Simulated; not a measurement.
ZrO2 (space group Fm-3m, No. 225). Coordinates: a calculation's input that goes back to an entry of the Crystallography Open Database (an earlier step may have relaxed or displaced it).

```
Zr O
1.0
     5.07000    0.00000    0.00000
     0.00000    5.07000    0.00000
     0.00000    0.00000    5.07000
Zr O
4 8
Direct
  0.00000 0.00000 0.00000
  0.00000 0.50000 0.50000
  0.50000 0.00000 0.50000
  0.50000 0.50000 0.00000
  0.25000 0.25000 0.25000
  0.75000 0.25000 0.25000
  0.25000 0.75000 0.75000
  0.75000 0.75000 0.75000
  0.75000 0.25000 0.75000
  0.25000 0.25000 0.75000
  0.75000 0.75000 0.25000
  0.25000 0.75000 0.25000
```

Describe the stacking along [111], with columns A (0, 0), B (1/3, 2/3), C (2/3, 1/3) of the hexagonal mesh spanned by (a − b)/2 and (b − c)/2.

Zr(A) – O(B) – O(A) – Zr(B) – O(C) – O(B) – Zr(C) – O(A) – O(C) (nine layers in 8.78 Å).

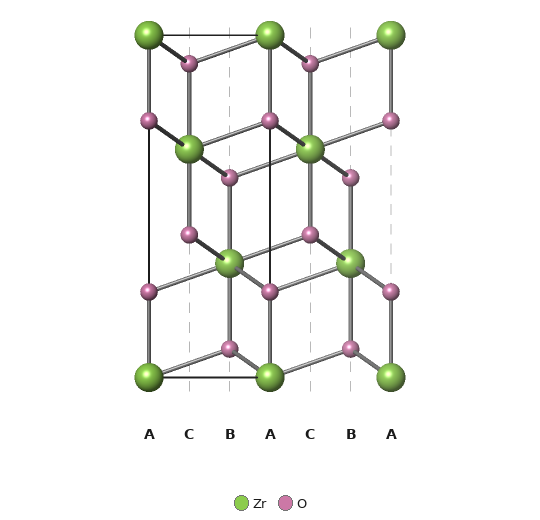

The picture looks along a close-packed row of the hexagonal mesh; [111] points upwards. The dashed lines mark the three columns A (0, 0), B (1/3, 2/3) and C (2/3, 1/3). The box is the hexagonal cell of the face-centred cubic lattice. The sequence starts with the first layer at or above the cell's origin.

Run time: the PBE single point behind this (18 atoms in its input) took 2.6 s (wall time) on 4 threads (processor not recorded). The command was `dft run input.yaml --threads 4 --pin off --max-ram 5120MiB --backend cpu --events-out ev --progress --plain --runs-dir out`. The program was a development build.
